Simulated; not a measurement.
## TaAl₃: 5 runs along one coordinate

System: TaAl₃ (I4/mmm, 4 atoms in the cell).
Method: DFT PBEsol, scalar-relativistic, plane waves, PAW, no spin polarisation.

The 5 runs differ only in the geometry, by a strain of the cell at fixed fractional positions. Against run 3, the strain is εxx = 0.95 η, εyy = 0.95 η and εzz = η. The structure derives from an entry of the Crystallography Open Database.

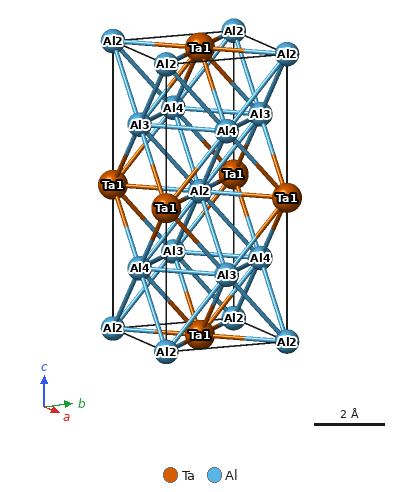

Figure 1. The structure of run 3 (ball-and-stick view of the cell 2 times as large as that of the calculation, set on its symmetry axes, seen slightly off an axis; atoms are numbered from 1 in the order of the input). An atom can appear more than once, as a periodic image.

## Input of run 3
```yaml
crystal:
  lattice:
    - [-1.9024041843, 1.9024041843, 4.223508322]
    - [1.9024041843, -1.9024041843, 4.223508322]
    - [1.9024041843, 1.9024041843, -4.223508322]
  atoms:
    - { symbol: Ta, position: [0.5, 0.5, 0.0] }
    - { symbol: Al, position: [0.0, 0.0, 0.0] }
    - { symbol: Al, position: [0.75, 0.25, 0.5] }
    - { symbol: Al, position: [0.25, 0.75, 0.5] }
basis:
  ecutwfc: 420
kpoints:
  mp_grid: { grid: [16, 16, 16] }
hamiltonian:
  xc: pbesol
scf:
  occupations: { method: fermi_dirac, width: 0.15 }
output:
  eigenvalues: true
phonons:
  method: dfpt
  eigenvectors: true
```

Command:
```bash
dft run input.yaml --threads 1 --pin off --max-ram 3072MiB --backend cpu --events-out ev --progress --plain --runs-dir out
```

Lattice vectors (Å) and fractional positions of run 3:
```
  -1.902404    1.902404    4.223508
   1.902404   -1.902404    4.223508
   1.902404    1.902404   -4.223508
Ta  0.500000  0.500000  0.000000
Al  0.000000  0.000000  0.000000
Al  0.750000  0.250000  0.500000
Al  0.250000  0.750000  0.500000
```

Run 4 differs from it as follows:
```diff
-    - [-1.9024041843, 1.9024041843, 4.223508322]
-    - [1.9024041843, -1.9024041843, 4.223508322]
-    - [1.9024041843, 1.9024041843, -4.223508322]
+    - [-1.9150312308, 1.9150312308, 4.2530563967]
+    - [1.9150312308, -1.9150312308, 4.2530563967]
+    - [1.9150312308, 1.9150312308, -4.2530563967]
```

## Results, with one run withheld

| run | strain parameter η (%) | free energy per atom, from the lowest run given (meV) |
| --- | --- | --- |
| 1 | −2.4011 | 56.09 |
| 2 | −0.4707 | 5.29 |
| 3 | 0.0000 | 0.19 |
| 4 | 0.6986 | ? |
| 5 | 1.3881 | 0.00 |

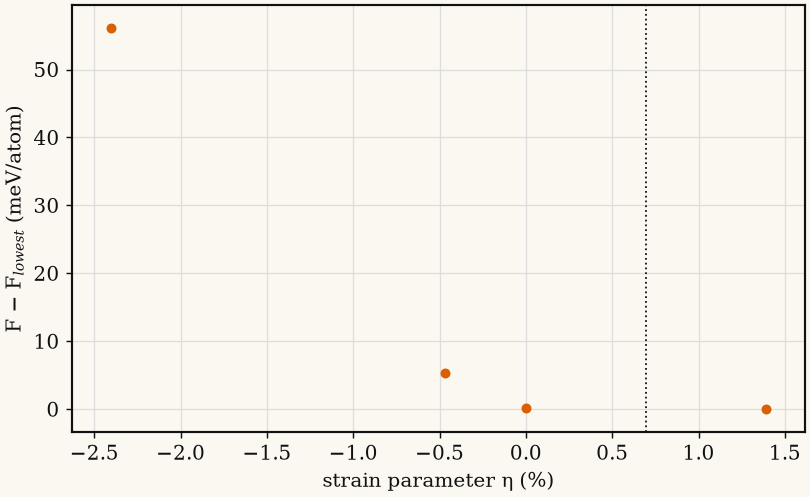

Figure 2. Free energy per atom of the runs given; the dotted line marks run 4.

Estimate the energy of run 4 from the others.

A quadratic polynomial in the coordinate, fitted to the 4 runs given, misses them by at most 0.15 meV per atom. With x = η + 0.3709, it reads F = 4.0593 − 13.123 x + 6.1564 x² (meV per atom). At run 4 it gives −2.93 meV per atom, and the run itself gives −2.59. The fit has its minimum at η = 0.6949 %.

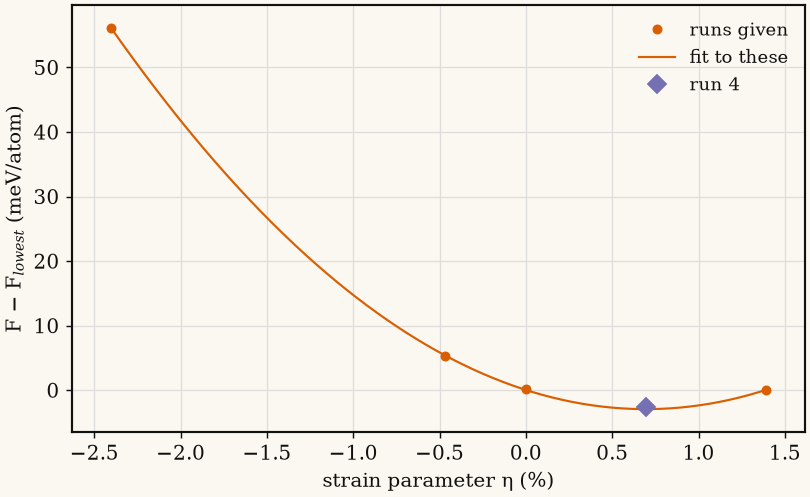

Figure 3. The fit and the withheld run.

## Output, shortened to warnings, some set-up lines, iterations and results (run 4)
```
Basis set: ecut = 420 eV, 1219 PW (Γ), exchange–correlation on 72×72×72 points (8 copies of the dense FFT grid, shifted against one another)
Symmetry: 16 space group operations
k-points: 621 of 4096 (irreducible under 4 space group operations, time reversal used)
Initial density: superposition of atomic densities (neutral atoms: chi_scale 0, normalization atom), corrected by the library's trained network
[...]
SCF iter   1: F=—  HF=-11381.442938 eV  |F-HF|=—  |Δ(HF+E_count)|=         —  Δρ=3.06e-3  dr2=1.27e-2  ethr=1.77e-3  ⟨swp⟩=5.5  Hψ=57324  notcnv=0
SCF iter   2: F=—  HF=-11381.440830 eV  |F-HF|=—  |Δ(HF+E_count)|=   2.11e-3  Δρ=1.27e-3  dr2=1.42e-3  ethr=5.78e-5  ⟨swp⟩=1.1  Hψ=14975  notcnv=0
SCF iter   3: F=—  HF=-11381.440634 eV  |F-HF|=—  |Δ(HF+E_count)|=   1.96e-4  Δρ=4.20e-4  dr2=1.44e-4  ethr=6.45e-6  ⟨swp⟩=2.0  Hψ=11732  notcnv=0
SCF iter   4: F=—  HF=-11381.440609 eV  |F-HF|=—  |Δ(HF+E_count)|=   2.58e-5  Δρ=5.89e-5  dr2=3.02e-6  ethr=6.54e-7  ⟨swp⟩=2.1  Hψ=13585  notcnv=0
SCF iter   5: F=—  HF=-11381.440608 eV  |F-HF|=—  |Δ(HF+E_count)|=   4.00e-7  Δρ=9.71e-6  dr2=9.32e-8  ethr=1.37e-8  ⟨swp⟩=2.0  Hψ=13912  notcnv=0
SCF iter   6: F=—  HF=-11381.440608 eV  |F-HF|=—  |Δ(HF+E_count)|=   1.50e-7  Δρ=1.39e-6  dr2=8.81e-10  ethr=4.24e-10  ⟨swp⟩=2.2  Hψ=14493  notcnv=0
SCF iter   7: F=—  HF=-11381.440608 eV  |F-HF|=—  |Δ(HF+E_count)|=  5.64e-11  Δρ=1.68e-7  dr2=1.84e-11  ethr=4.01e-12  ⟨swp⟩=2.4  Hψ=15026  notcnv=0
SCF iter   8: F=-11381.440608 eV  HF=-11381.440608 eV  |F-HF|=5.46e-12  |Δ(HF+E_count)|=  1.82e-12  Δρ=3.01e-8  dr2=7.15e-13  ethr=1.00e-12  ⟨swp⟩=5.0  Hψ=37817  notcnv=0
SCF 1 converged in 8 iterations: F = -11381.440608 eV  dr2 = 7.15e-13
DFPT response loops at Γ: preconditioner auto → Kerker (q_TF=auto, 2.293 Å⁻¹) (partly filled bands, converged f_vac=0.000); β = 1.00, the filter's whole step (`scf.mixing.beta` (0.50) is not read by the response loops under this deck's `scf.mixing.preconditioner`; to damp them name `kerker` or …
SCF converged after 8 iterations
Free energy (F): -11381.440608 eV
Harris-Foulkes:  -11381.440608 eV  (|F-HF|=5.46e-12)
Internal energy: -11381.381825 eV  (E = F + TS)
E sigma→0 (E₀):  -11381.411217 eV
Entropy (-TS):   -0.058784 eV (-14.696 meV/atom)
Fermi energy:    11.876377 eV
--- Per-component energies (eV) ---
  E_band       = -135.862382
  E_kinetic    = 440.074775
  E_local      = -958.653304  (includes V_loc(G=0)·N_el)
  E_nonlocal   = 49.482711
  E_hartree    = 377.391281
  E_xc         = -337.371708
  E_vxc        = -294.099335  (∫ρ·V_xc dr)
  E_paw        = -9637.875754  (= ΣΔE_a)
  E_vpaw       = -127.449921  (= ΣTr[D̂ρ^β])
  E_aug_tail   = 0.000133  (compensation charges beyond the density's cutoff)
  E_ewald      = -1314.701021
  E_core_change = 0.271064  (= ΣΔE_core)
  E_smearing   = -0.058784  (= −TS)
  E_closure    = 0.000000  (closes the sum)
  Σ components = -11381.440608   (vs F -11381.440608, Δ=0.00e0)
--- Phonons (Γ-DFPT): 6 representative perturbations + reference, on 621 of 4096 k-points (Σ response iterations 18) ---
  k mesh reduced under 4 symmetry operations, with k and −k counted as one. Each operation leaves every solved displacement unchanged or reverses it
  ASR residual: 4.516e-4 → 0.000e0 eV/Å²; symmetrization residual: 3.595e-6 eV/Å²
  ASR residual per site (eV/Å²): 4.52e-4 9.84e-6 1.46e-5 1.46e-5
  Γ frequencies (cm⁻¹): 0.00 0.00 0.00 163.58 207.42 207.42 286.42 313.19 334.45 334.45 359.35 359.35
  non-analytic LO–TO correction: not included (Born effective charges unavailable; polar crystals: no LO–TO splitting at Γ)
```

Notes: Results are sensitive to the k-point mesh. Spin–orbit coupling is left out, which matters for Ta.

Run times: 5 timed runs behind this (PBEsol phonon) needed 6.9 to 7.4 min of wall time each (median 7 min), on one thread of Arm Neoverse V1. The hosts were shared with other jobs. The program was a development build.
